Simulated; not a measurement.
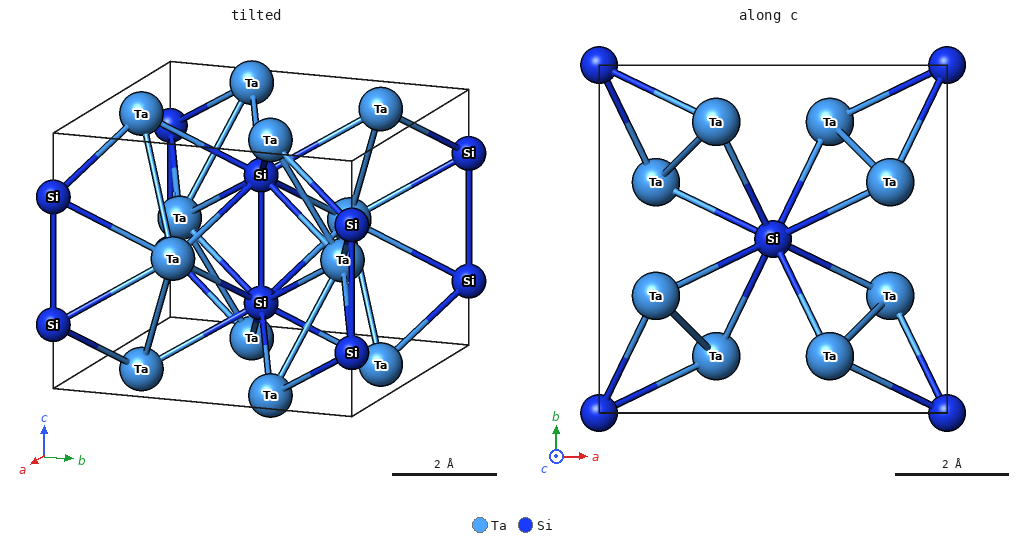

Crystal structure, ball-and-stick style, seen slightly off an axis and along the c axis. The lines enclose the conventional unit cell; boundary atoms appear with their images. Cell: a = 6.19 Å, b = 6.19 Å, c = 5.08 Å, α = 90.00°, β = 90.00°, γ = 90.00°.

Its origin is a structure listed in the Materials Project. Earlier steps of the study may have refined or changed the cell and positions. The program was used for an electronic-structure calculation on it.

> Describe the arrangement of the atoms.

The material is Ta₂Si. Space group I4/mcm (No. 140), lattice body-centred tetragonal. The cell has 12 atoms, namely 8 Ta, 4 Si. By contacts within bonding range, the coordination numbers are Ta 7 and Si 10. Some metal-metal contacts may not be counted.

Level of theory and settings: unnamed code, DFT LDA, scalar-relativistic, plane waves, PAW, an energy cutoff of 420 eV, k-points about 0.16 Å⁻¹ apart, Gaussian smearing of 0.1 eV, no spin polarisation.

> Classify it as metallic or gapped, with the value.

No gap: in this calculation bands cross the Fermi level.

> Give the Bader charge of each element.

Ta +0.53 e; Si -1.07 e.

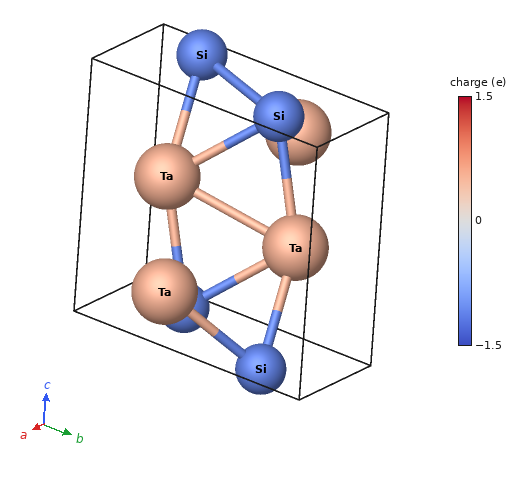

The atoms coloured by those charges. The run's cell of 6 atoms is drawn, so axes and origin can differ from the first picture.

> Can this geometry be taken as optimised?

No. The largest force is 0.03 eV/Å. The pressure is -10.1 GPa, so the cell would contract.

Timing: the LDA single point behind this (6 atoms in its input) needed 2.4 min of wall time on one thread of Intel Xeon Platinum 8375C (Ice Lake), with a peak memory of 0.91 GiB. The command was `dft run input.yaml --threads 1 --pin off --max-ram 2560MiB --backend cpu --events-out ev --progress --plain --runs-dir out`. The host was shared with other jobs. The program was a development build.
